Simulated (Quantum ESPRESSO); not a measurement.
## Cr: geometry relaxation (part 1 of 3)

- system: Cr (Cmcm, 2 atoms in the cell)
- method: Kohn-Sham DFT of a periodic cell, PBEsol, GBRV 1.5 PBEsol, spin-polarised (Quantum ESPRESSO 7.5)

The structure derives from a Materials Project entry.

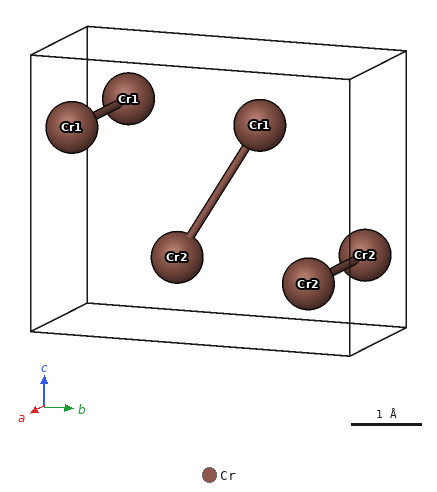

Fig. 1: The structure as given in the input (ball-and-stick view of the cell 2 times as large as that of the calculation, set on its symmetry axes, seen slightly off an axis; atoms are numbered from 1 in the order of the input). An atom can appear more than once, as a periodic image.

Summary:

| quantity | value |
| --- | --- |
| outcome | converged |
| space group (tolerance 0.01 Å) | Cmcm (63) |
| electrons treated | 28 |
| free energy | −4771.9962 eV |
| Fermi energy | 19.882 eV |
| gap on the k-point mesh | none (metallic) |
| net moment of the cell | 0.00 μB |
| integrated absolute moment | 0.00 μB |
| pressure | 2.58 GPa |
| final volume | 22.54 Å³ |
| largest force (length of the vector) at the end | 0.001 eV/Å |
| final cell | a = 2.711 Å, b = 2.711 Å, c = 4.064 Å, α = 90.00°, β = 90.00°, γ = 131.01° |
| hardware | 2 threads of Arm Neoverse V1, 24 GiB of memory available, shared host |
| wall time | 64 s (CPU time 2.1 min) |
| peak memory | 0.18 GiB |

Notes:

Notes on the run: negative rho. Points of doubt noted for this run: coarse mesh. The k-point mesh may be coarse for a cell of this size, so the results may not be converged.

The input:
```
&CONTROL
  calculation = 'relax'
  prefix = 'pwscf'
  outdir = './tmp'
  pseudo_dir = './pseudo'
  tprnfor = .true.
  tstress = .true.
  disk_io = 'low'
  nstep = 40
  forc_conv_thr = 0.0004
  etot_conv_thr = 1d-05
/
&SYSTEM
  ibrav = 0
  nat = 2
  ntyp = 1
  ecutwfc = 45
  ecutrho = 360
  nbnd = 24
  occupations = 'smearing'
  smearing = 'fd'
  degauss = 0.00367493
  nspin = 2
  starting_magnetization(1) = 0.2143
/
&ELECTRONS
  conv_thr = 4d-10
  electron_maxstep = 120
  mixing_beta = 0.3
/
&IONS
  ion_dynamics = 'bfgs'
/
ATOMIC_SPECIES
Cr    51.9961 cr_pbesol_v1.5.uspp.F.UPF
CELL_PARAMETERS bohr
   2.1242590795   -4.6620018194    0.0000000000
   2.1242590795    4.6620018194    0.0000000000
   0.0000000000    0.0000000000    7.6804341840
ATOMIC_POSITIONS bohr
Cr     2.1242590795   -3.4548471242    5.7603256380
Cr     2.1242590795    3.4548471242    1.9201085460
K_POINTS automatic
6 6 3 0 0 0
```

Run as:
```bash
OMP_NUM_THREADS=1 mpirun -n 2 pw.x -nk 2 -in pw.in > pw.out
```

What the program printed:
```
This program is part of the open-source Quantum ESPRESSO suite
     for quantum simulation of materials; please cite
         "P. Giannozzi et al., J. Phys.:Condens. Matter 21 395502 (2009);
         "P. Giannozzi et al., J. Phys.:Condens. Matter 29 465901 (2017);
         "P. Giannozzi et al., J. Chem. Phys. 152 154105 (2020);
          URL
     in publications or presentations arising from this work. More details at

     Message from routine setup:
     using ibrav=0 with symmetry is DISCOURAGED, use correct ibrav instead

     K-points division:     npool     =       2
     Subspace diagonalization in iterative solution of the eigenvalue problem:
     a serial algorithm will be used

     G-vector sticks info
     --------------------
     sticks:   dense  smooth     PW     G-vecs:    dense   smooth      PW
     Sum         565     275    109                17523     6195    1433

     Using Slab Decomposition

     bravais-lattice index     =            0
     lattice parameter (alat)  =       5.1232  a.u.
     unit-cell volume          =     152.1233 (a.u.)^3
     number of atoms/cell      =            2
     number of atomic types    =            1
     number of electrons       =        28.00
     number of Kohn-Sham states=           24
     kinetic-energy cutoff     =      45.0000  Ry
     charge density cutoff     =     360.0000  Ry
     scf convergence threshold =      4.0E-10
     mixing beta               =       0.3000
     number of iterations used =            8  plain     mixing
     energy convergence thresh.=      1.0E-05
     force convergence thresh. =      4.0E-04
     Exchange-correlation= SLA  PW   PSX  PSC
                           (   1   4  10   8   0   0   0)
     nstep                     =           40

     celldm(1)=   5.123157  celldm(2)=   0.000000  celldm(3)=   0.000000
     celldm(4)=   0.000000  celldm(5)=   0.000000  celldm(6)=   0.000000

     crystal axes: (cart. coord. in units of alat)
               a(1) = (   0.414639  -0.909986   0.000000 )
               a(2) = (   0.414639   0.909986   0.000000 )
               a(3) = (   0.000000   0.000000   1.499160 )

     reciprocal axes: (cart. coord. in units 2 pi/alat)
               b(1) = (  1.205869 -0.549459  0.000000 )
               b(2) = (  1.205869  0.549459 -0.000000 )
               b(3) = ( -0.000000  0.000000  0.667040 )

     PseudoPot. # 1 for Cr read from file:
     cr_pbesol_v1.5.uspp.F.UPF
     Pseudo is Ultrasoft + core correction, Zval = 14.0
     Generated by new atomic code, or converted to UPF format
     Using radial grid of  857 points,  6 beta functions with:
                l(1) =   0
                l(2) =   0
                l(3) =   1
                l(4) =   1
                l(5) =   2
                l(6) =   2
     Q(r) pseudized with  8 coefficients,  rinner =    0.950   0.950   0.950
                                                       0.950   0.950

     atomic species   valence    mass     pseudopotential
     Cr               14.00    51.99610     Cr( 1.00)

     Starting magnetic structure
     atomic species   magnetization
     Cr              0.214

      8 Sym. Ops., with inversion, found ( 4 have fractional translation)

   Cartesian axes

     site n.     atom                  positions (alat units)
         1        Cr     tau(   1) = (   0.4146387  -0.6743590   1.1243703  )
         2        Cr     tau(   2) = (   0.4146387   0.6743590   0.3747901  )

     number of k points=    26  Fermi-Dirac smearing, width (Ry)=  0.0037
                       cart. coord. in units 2pi/alat
        k(    1) = (   0.0000000   0.0000000   0.0000000), wk =   0.0092593
        k(    2) = (   0.0000000   0.0000000   0.2223467), wk =   0.0185185
        k(    3) = (   0.2009782   0.0915765   0.0000000), wk =   0.0370370
        k(    4) = (   0.2009782   0.0915765   0.2223467), wk =   0.0740741
        k(    5) = (   0.4019564   0.1831530   0.0000000), wk =   0.0370370
        k(    6) = (   0.4019564   0.1831530   0.2223467), wk =   0.0740741
        k(    7) = (  -0.6029346  -0.2747295   0.0000000), wk =   0.0185185
        k(    8) = (  -0.6029346  -0.2747295   0.2223467), wk =   0.0370370
        k(    9) = (   0.4019564   0.0000000   0.0000000), wk =   0.0185185
        k(   10) = (   0.4019564   0.0000000   0.2223467), wk =   0.0370370
        k(   11) = (   0.6029346   0.0915765   0.0000000), wk =   0.0370370
        k(   12) = (   0.6029346   0.0915765   0.2223467), wk =   0.0740741
        k(   13) = (  -0.4019564  -0.3663059   0.0000000), wk =   0.0370370
        k(   14) = (  -0.4019564  -0.3663059   0.2223467), wk =   0.0740741
        k(   15) = (  -0.2009782  -0.2747295   0.0000000), wk =   0.0370370
        k(   16) = (  -0.2009782  -0.2747295   0.2223467), wk =   0.0740741
        k(   17) = (   0.0000000  -0.1831530   0.0000000), wk =   0.0185185
        k(   18) = (   0.0000000  -0.1831530   0.2223467), wk =   0.0370370
        k(   19) = (   0.8039128   0.0000000   0.0000000), wk =   0.0185185
        k(   20) = (   0.8039128   0.0000000   0.2223467), wk =   0.0370370
        k(   21) = (  -0.2009782  -0.4578824   0.0000000), wk =   0.0370370
        k(   22) = (  -0.2009782  -0.4578824   0.2223467), wk =   0.0740741
        k(   23) = (  -0.0000000  -0.3663059   0.0000000), wk =   0.0185185
        k(   24) = (  -0.0000000  -0.3663059   0.2223467), wk =   0.0370370
        k(   25) = (  -1.2058692   0.0000000   0.0000000), wk =   0.0092593
        k(   26) = (  -1.2058692   0.0000000   0.2223467), wk =   0.0185185

     Dense  grid:    17523 G-vectors     FFT dimensions: (  32,  32,  48)

     Smooth grid:     6195 G-vectors     FFT dimensions: (  24,  24,  36)

     Check: negative core charge=   -0.000013
     Generating pointlists ...
     new r_m :   0.3421 (alat units)  1.7525 (a.u.) for type    1

     Initial potential from superposition of free atoms

     starting charge      26.0000, renormalised to      28.0000

     negative rho (up, down):  9.742E-04 6.303E-04
     Starting wfcs are   20 randomized atomic wfcs +    4 random wfcs

     Self-consistent Calculation

     iteration #  1     ecut=    45.00 Ry     beta= 0.30
     Davidson diagonalization with overlap
     ethr =  1.00E-02,  avg # of iterations =  5.6

     negative rho (up, down):  1.067E-03 1.317E-03

     total energy              =    -350.20626542 Ry
     estimated scf accuracy    <       4.02530537 Ry

     total magnetization       =     1.69 Bohr mag/cell
     absolute magnetization    =     1.69 Bohr mag/cell

     iteration #  2     ecut=    45.00 Ry     beta= 0.30
     Davidson diagonalization with overlap
     ethr =  1.00E-02,  avg # of iterations =  2.0

     negative rho (up, down):  8.693E-04 1.929E-03

     total energy              =    -350.61745265 Ry
     estimated scf accuracy    <       0.26948453 Ry

     total magnetization       =     2.03 Bohr mag/cell
     absolute magnetization    =     2.04 Bohr mag/cell

     iteration #  3     ecut=    45.00 Ry     beta= 0.30
     Davidson diagonalization with overlap
     ethr =  9.62E-04,  avg # of iterations =  2.5

     negative rho (up, down):  1.977E-05 1.656E-03

     total energy              =    -350.70085446 Ry
     estimated scf accuracy    <       0.05495846 Ry

     total magnetization       =     1.78 Bohr mag/cell
     absolute magnetization    =     1.79 Bohr mag/cell

     iteration #  4     ecut=    45.00 Ry     beta= 0.30
     Davidson diagonalization with overlap
     ethr =  1.96E-04,  avg # of iterations =  2.6

     negative rho (up, down):  4.303E-04 1.808E-03

     total energy              =    -350.65513916 Ry
     estimated scf accuracy    <       0.25396301 Ry

     total magnetization       =     0.54 Bohr mag/cell
     absolute magnetization    =     0.56 Bohr mag/cell

     iteration #  5     ecut=    45.00 Ry     beta= 0.30
     Davidson diagonalization with overlap
     ethr =  1.96E-04,  avg # of iterations =  2.7

     negative rho (up, down):  3.305E-04 2.325E-03

     total energy              =    -350.73403629 Ry
     estimated scf accuracy    <       0.02605285 Ry

     total magnetization       =     0.79 Bohr mag/cell
     absolute magnetization    =     0.79 Bohr mag/cell

     iteration #  6     ecut=    45.00 Ry     beta= 0.30
     Davidson diagonalization with overlap
     ethr =  9.30E-05,  avg # of iterations =  1.3

     negative rho (up, down):  5.572E-04 1.411E-03

     total energy              =    -350.72963636 Ry
     estimated scf accuracy    <       0.04121517 Ry

     total magnetization       =     0.95 Bohr mag/cell
     absolute magnetization    =     0.96 Bohr mag/cell

     iteration #  7     ecut=    45.00 Ry     beta= 0.30
     Davidson diagonalization with overlap
     ethr =  9.30E-05,  avg # of iterations =  1.6

     negative rho (up, down):  6.707E-04 1.022E-03

     total energy              =    -350.73290535 Ry
     estimated scf accuracy    <       0.00806464 Ry

     total magnetization       =     0.58 Bohr mag/cell
     absolute magnetization    =     0.58 Bohr mag/cell

     iteration #  8     ecut=    45.00 Ry     beta= 0.30
     Davidson diagonalization with overlap
     ethr =  2.88E-05,  avg # of iterations =  1.7

     negative rho (up, down):  7.384E-04 8.955E-04

     total energy              =    -350.73438517 Ry
     estimated scf accuracy    <       0.00099065 Ry

     total magnetization       =     0.35 Bohr mag/cell
     absolute magnetization    =     0.35 Bohr mag/cell

     iteration #  9     ecut=    45.00 Ry     beta= 0.30
     Davidson diagonalization with overlap
     ethr =  3.54E-06,  avg # of iterations =  1.7

     negative rho (up, down):  7.694E-04 8.522E-04

     total energy              =    -350.73446729 Ry
     estimated scf accuracy    <       0.00025970 Ry

     total magnetization       =     0.23 Bohr mag/cell
     absolute magnetization    =     0.23 Bohr mag/cell

     iteration # 10     ecut=    45.00 Ry     beta= 0.30
     Davidson diagonalization with overlap
     ethr =  9.27E-07,  avg # of iterations =  2.2

     negative rho (up, down):  8.006E-04 8.410E-04

     total energy              =    -350.73474125 Ry
     estimated scf accuracy    <       0.00014397 Ry

     total magnetization       =     0.11 Bohr mag/cell
     absolute magnetization    =     0.12 Bohr mag/cell

[... 41 further cycles ...]
     iteration #  6     ecut=    45.00 Ry     beta= 0.30
     Davidson diagonalization with overlap
     ethr =  1.80E-11,  avg # of iterations =  1.9

     negative rho (up, down):  1.170E-03 1.170E-03

     total energy              =    -350.73525262 Ry
     estimated scf accuracy    <          3.0E-10 Ry

     total magnetization       =    -0.00 Bohr mag/cell
     absolute magnetization    =     0.00 Bohr mag/cell

     iteration #  7     ecut=    45.00 Ry     beta= 0.30
     Davidson diagonalization with overlap
     ethr =  1.09E-12,  avg # of iterations =  2.0

     negative rho (up, down):  1.170E-03 1.170E-03

     total energy              =    -350.73525262 Ry
     estimated scf accuracy    <          6.1E-11 Ry

     total magnetization       =    -0.00 Bohr mag/cell
     absolute magnetization    =     0.00 Bohr mag/cell

     iteration #  8     ecut=    45.00 Ry     beta= 0.30
     Davidson diagonalization with overlap
     ethr =  2.17E-13,  avg # of iterations =  1.0

     negative rho (up, down):  1.170E-03 1.170E-03

     Magnetic moment per site  (integrated on atomic sphere of radius R)
     atom   1 (R=0.342)  charge= 11.7298  magn= -0.0000
     atom   2 (R=0.342)  charge= 11.7298  magn= -0.0000

     End of self-consistent calculation

 ------ SPIN UP ------------

          k = 0.0000 0.0000 0.0000 (   797 PWs)   bands (ev):

   -51.6509 -51.4343 -23.4274 -22.8485 -22.5989 -22.4470 -22.2827 -22.2478
    11.9502  15.3956  17.4916  17.8360  19.0327  19.9517  20.7708  21.0721
    21.1496  21.5999  22.0363  22.4800  29.7751  35.7800  40.2595  42.6769

          k = 0.0000 0.0000 0.2223 (   782 PWs)   bands (ev):

   -51.5974 -51.4891 -23.1903 -22.7912 -22.6953 -22.6612 -22.2739 -22.2565
    13.0934  15.1422  17.5853  17.7641  18.9037  19.1408  19.8692  20.6918
    20.7708  21.5411  22.1583  22.3381  33.4867  37.0910  39.2789  40.4456

          k = 0.2010 0.0916 0.0000 (   786 PWs)   bands (ev):

   -51.5724 -51.3784 -23.3257 -22.8567 -22.6889 -22.6092 -22.5717 -22.4510
    13.0683  16.1253  18.2146  18.3616  18.8886  19.1503  19.8457  20.4499
    20.6789  20.7833  22.4075  25.1141  29.8149  36.2872  39.8038  40.4850

          k = 0.2010 0.0916 0.2223 (   786 PWs)   bands (ev):

   -51.5244 -51.4274 -23.1445 -22.8097 -22.7629 -22.6331 -22.6103 -22.5536
    14.0737  15.9419  17.9333  18.3177  18.6962  19.1015  19.7710  20.2715
    20.3417  21.6317  21.7432  22.9680  34.0551  37.4426  38.9082  40.4932

          k = 0.4020 0.1832 0.0000 (   778 PWs)   bands (ev):

   -51.4078 -51.2696 -23.4022 -23.2850 -23.0980 -22.8429 -22.6377 -22.4809
    15.3239  16.4709  16.5244  18.6661  18.7551  19.6860  19.9187  21.0834
    21.4621  21.8714  22.2464  28.9731  29.9619  33.3751  35.1413  38.5633

          k = 0.4020 0.1832 0.2223 (   779 PWs)   bands (ev):

   -51.3735 -51.3044 -23.4134 -23.3418 -22.9523 -22.8243 -22.6759 -22.5415
    15.4892  16.1650  17.3059  18.0662  19.3083  19.7608  20.5795  21.0493
    21.1648  21.6847  22.0808  24.6604  34.0369  34.7029  36.2905  37.4833

          k =-0.6029-0.2747 0.0000 (   768 PWs)   bands (ev):

   -51.3186 -51.2197 -23.7533 -23.6107 -22.9590 -22.8429 -22.6567 -22.5197
    15.8616  15.9183  16.0152  18.2971  19.6598  19.8752  20.2937  21.8811
    22.1334  22.1860  24.6225  27.7526  31.7361  32.2662  34.0731  35.7888

          k =-0.6029-0.2747 0.2223 (   760 PWs)   bands (ev):

   -51.2939 -51.2445 -23.7425 -23.6642 -22.8983 -22.8704 -22.6288 -22.5370
    15.3610  15.8671  17.3394  17.5599  19.4135  19.9718  21.4358  21.5027
    22.2909  23.0676  23.2233  26.3037  31.2398  31.4655  34.6262  37.4407

          k = 0.4020 0.0000 0.0000 (   769 PWs)   bands (ev):

   -51.4252 -51.2678 -23.3546 -23.3022 -23.1473 -22.7918 -22.5974 -22.4437
    15.1709  16.6728  17.1482  17.7637  18.8029  19.1137  19.6456  20.8323
    21.4513  21.7224  22.5309  28.1840  30.1842  35.2157  35.4216  39.9620

          k = 0.4020 0.0000 0.2223 (   776 PWs)   bands (ev):

   -51.3861 -51.3074 -23.3574 -23.3571 -22.9426 -22.7902 -22.6354 -22.5599
    15.5543  16.2520  17.6950  17.9151  18.9992  19.3226  19.7689  20.8005
    21.2274  21.7138  22.3223  24.1394  35.2750  36.0332  36.4352  38.0266

          k = 0.6029 0.0916 0.0000 (   770 PWs)   bands (ev):

   -51.3187 -51.2196 -23.7331 -23.6162 -22.9594 -22.8382 -22.6785 -22.5193
    15.9572  16.3624  16.5406  18.1976  18.3550  19.7820  19.7992  21.3747
    22.1561  23.0196  24.9506  28.8621  31.6363  31.9623  32.6839  36.3527

          k = 0.6029 0.0916 0.2223 (   772 PWs)   bands (ev):

   -51.2940 -51.2445 -23.7188 -23.6640 -22.9178 -22.8841 -22.6301 -22.5289
    15.7415  16.2143  17.3943  17.5597  18.9704  19.9290  20.1852  21.0028
    21.6467  23.1609  25.2231  26.8613  31.2303  32.3007  33.2863  35.7085

          k =-0.4020-0.3663 0.0000 (   772 PWs)   bands (ev):

   -51.3670 -51.2794 -23.4352 -23.2842 -22.9726 -22.9361 -22.7578 -22.5817
    15.9784  16.3973  16.4392  18.2464  18.9151  19.8534  20.3707  21.4729
    21.8862  21.9117  23.2090  30.0068  30.4059  31.1396  32.7786  37.1453

          k =-0.4020-0.3663 0.2223 (   771 PWs)   bands (ev):

   -51.3451 -51.3013 -23.4319 -23.3481 -23.0377 -22.9333 -22.6722 -22.5407
    15.9017  16.4083  17.1565  18.0999  18.4619  20.0646  20.4195  21.0622
    21.8594  22.0173  23.7635  26.4132  31.5775  32.5981  34.1035  34.6860

          k =-0.2010-0.2747 0.0000 (   780 PWs)   bands (ev):

   -51.5237 -51.3812 -23.1911 -22.9910 -22.8701 -22.6576 -22.5772 -22.5495
    14.3977  16.7376  17.4528  17.6889  18.4224  18.8832  20.4837  20.6903
    21.2931  21.7317  22.0791  27.5519  29.7059  31.5266  37.5409  37.6442

          k =-0.2010-0.2747 0.2223 (   783 PWs)   bands (ev):

   -51.4883 -51.4170 -23.2044 -23.0304 -22.7780 -22.6651 -22.6121 -22.5468
    15.1242  16.7320  17.2447  17.7304  18.2512  18.6598  20.3278  20.7793
    21.3349  21.7087  22.2614  24.1885  32.5467  34.8393  35.0987  38.5919

          k = 0.0000-0.1832 0.0000 (   788 PWs)   bands (ev):

   -51.6214 -51.4335 -23.3503 -22.9444 -22.7270 -22.5003 -22.3173 -22.2375
    12.7427  15.9563  17.1210  17.8793  18.5808  19.2857  20.3309  21.2085
    21.3021  21.4991  22.3609  24.7320  29.6264  32.9143  38.7965  41.1024

          k = 0.0000-0.1832 0.2223 (   791 PWs)   bands (ev):
```
